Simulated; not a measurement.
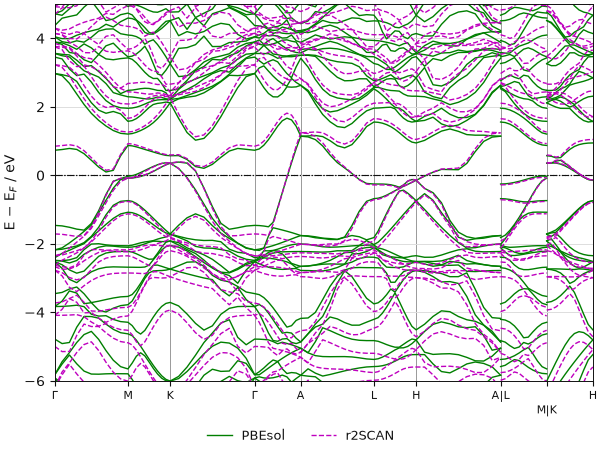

Band structures of TaSi2, space group P6_422 (No. 181), 9 atoms in the cell (a = 4.784 Å, c = 6.570 Å (hexagonal axes)), by two methods on the same cell. Each is counted from its own Fermi level.

**What changes from one method to the other?**

Both give a metal. Levels within 1 eV of the Fermi level in either run differ by 0.04 eV on average and by 0.12 eV at most (between Γ and A). Filled levels 1 to 5 eV under it lie 0.19 eV higher on average in PBEsol than in r2SCAN.

Settings. PBEsol: built-in PAW, no spin polarisation, no spin-orbit coupling, 7×7×4 k mesh, 420 eV cutoff, Fermi-Dirac smearing of 0.05 eV. r2SCAN: built-in PAW, no spin polarisation, no spin-orbit coupling, 7×7×4 k mesh, 500 eV cutoff, Fermi-Dirac smearing of 0.05 eV.

Spin-orbit coupling is left out, which matters for Ta. The PAW data sets were made with another functional.

Wall-clock times with 9 atoms in the input: PBEsol band structure, 18 s on 4 threads of AMD EPYC 7R43 (Zen 3); r2SCAN band structure, 66 s on 4 threads of AMD EPYC (Zen 3). Each time covers all that its run computed. The hosts were shared, so the times are rough. The program was a development build.
